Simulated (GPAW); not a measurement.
System: Sb, space group I4/mmm (No. 139).

Input file:
```
from ase import Atoms
from ase.eos import EquationOfState
from ase.io import Trajectory
from ase.units import GPa
from gpaw import GPAW, PW, setup_paths

setup_paths.insert(0, '.')

atoms = Atoms(['Sb'],
              cell=[[-1.5765401831, 1.5765401831, 2.7119384313],
                    [1.5765401831, -1.5765401831, 2.7119384313],
                    [1.5765401831, 1.5765401831, -2.7119384313]],
              scaled_positions=[[0.0, 0.0, 0.0]],
              pbc=True)

traj = Trajectory('eos.traj', 'w')
volumes, energies = [], []
for x in [0.94, 0.96, 0.98, 1.0, 1.02, 1.04, 1.06]:
    a = atoms.copy()
    a.set_cell(atoms.cell * x**(1 / 3), scale_atoms=True)
    calc = GPAW(mode=PW(600),
                xc='PBEsol',
                kpts={'size': (12, 12, 12), 'gamma': True},
                occupations={'name': 'fermi-dirac', 'width': 0.05},
                nbands=15,
                convergence={'density': 1e-05, 'energy': 1e-05},
                maxiter=150,
                txt=f'eos-{x:.2f}.txt')
    a.calc = calc
    energies.append(a.get_potential_energy(force_consistent=True))
    volumes.append(a.get_volume())
    p = -a.get_stress()[:3].mean() / GPa
    calc.write(f'eos-{x:.2f}.gpw')
    traj.write(a)
    print(f'{x:.2f} {volumes[-1]:10.4f} A^3 {energies[-1]:14.6f} eV {p:9.3f} GPa', flush=True)

v0, e0, B = EquationOfState(volumes, energies, eos='birchmurnaghan').fit()
print(f'V0 = {v0:.4f} A^3, E0 = {e0:.6f} eV, B0 = {B / GPa:.2f} GPa')
```

Launched with:
```bash
gpaw-setup -f PBEsol Sb
OMP_NUM_THREADS=1 python run.py
```

Method: PAW DFT in plane waves, on a grid or in atomic orbitals, no spin polarisation; energies at scaled volumes of the given cell, shape and fractions fixed, counted from the fit's minimum, third-order Birch-Murnaghan fit (GPAW 26.7.0). Level: PBEsol.

| setting | value |
| --- | --- |
| k mesh | 12×12×12 |
| occupations | Fermi–Dirac |
| smearing width | 0.05 eV |
| potentials | PAW data sets made by gpaw setup for the functional |
| wave cutoff | 600 eV |
| program settings | basis pw |

Predict the energy against volume. The volume takes the values 25.34, 25.88, 26.42, 26.96, 27.50, 28.04, 28.58 Å³/atom.

A third-order Birch–Murnaghan fit gives V0 = 26.32 Å³/atom, B0 = 68.2 GPa and B′ = 4.6. The energy is 8.19 meV/atom at volume 25.34 Å³/atom and 35.53 meV/atom at 28.58 Å³/atom; the lowest computed point is at volume 26.42 Å³/atom (0.09 meV/atom), in a single well.

```json
{"volume (Å³/atom)": "25.34", "energy (meV/atom)": "8.19"}
{"volume (Å³/atom)": "25.88", "energy (meV/atom)": "1.56"}
{"volume (Å³/atom)": "26.42", "energy (meV/atom)": "0.09"}
{"volume (Å³/atom)": "26.96", "energy (meV/atom)": "3.23"}
{"volume (Å³/atom)": "27.50", "energy (meV/atom)": "10.46"}
{"volume (Å³/atom)": "28.04", "energy (meV/atom)": "21.38"}
{"volume (Å³/atom)": "28.58", "energy (meV/atom)": "35.53"}
```

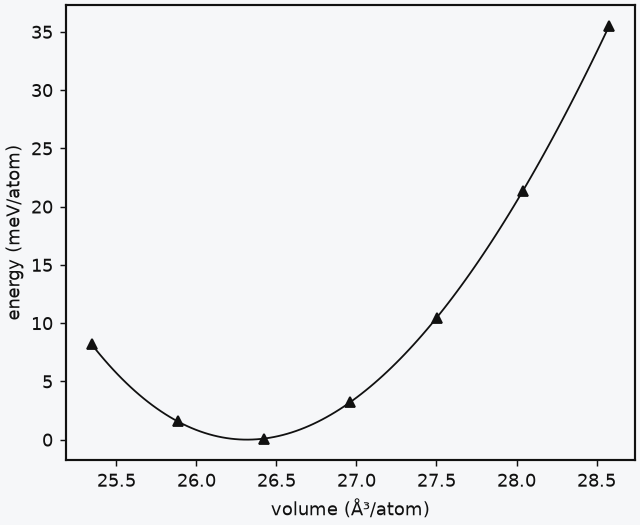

Caveats: the atomic fractions, and in a volume scan the shape, are frozen while scaling, which makes layered, chain and framework solids too stiff.

The PBEsol equation of state behind this took 3.3 min (wall time) on one thread of Arm Neoverse V2. The host was shared with other jobs, which can slow a run.
